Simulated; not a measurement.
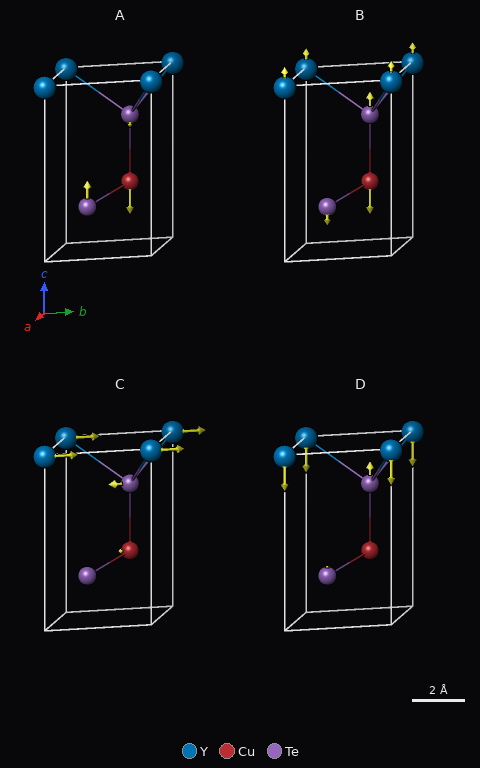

Four optical modes of a crystal of YCuTe$_{2}$ at the zone centre, in no order (one member of each degenerate set). The yellow arrows give the relative displacements of the atoms. A ball-and-stick model of the cell of the calculation, seen slightly off an axis.

Level of theory: DFT PBE, scalar-relativistic, plane waves, PAW. Set-up: plane-wave cutoff 420 eV; k-point mesh 9 × 9 × 4; occupations gaussian; smearing width 0.05 eV; no spin polarisation.

Frequencies are those without the non-analytic (LO–TO) term.

### Order them from the lowest to the highest frequency (imaginary ones first).

A (102 cm⁻¹), C (124 cm⁻¹), B (142 cm⁻¹), D (176 cm⁻¹). A, A₁: The Y atoms hardly move; the Cu and Te (1b) sublattices move against the Te (1c) sublattice, along c; the kinetic energy is shared as Te 55 %, Cu 45 %. C, E: The Te (1c) atoms hardly move; the Y sublattice moves against the Te (1b) and Cu sublattices, along b; the kinetic energy is shared as Y 64 %, Te 34 %, Cu 2 %. B, A₁: The Cu and Te (1c) sublattices move against the Te (1b) and Y sublattices, along c; it stretches the Cu–Te bonds (2.64 Å); the kinetic energy is shared as Te 47 %, Cu 40 %, Y 13 %. D, A₁: The Cu atoms hardly move; the Y sublattice moves against the Te (1b) and Te (1c) sublattices, along c; the kinetic energy is shared as Y 65 %, Te 35 %.

The PBE phonon run behind this took 69 s of wall time on 2 threads of Intel Xeon 6975P-C (Granite Rapids), with a peak memory of 0.72 GiB. Command: `dft run input.yaml --threads 2 --pin off --max-ram 5120MiB --backend cpu --events-out ev --progress --plain --runs-dir out`. The host was shared with other jobs. The program was a development build.
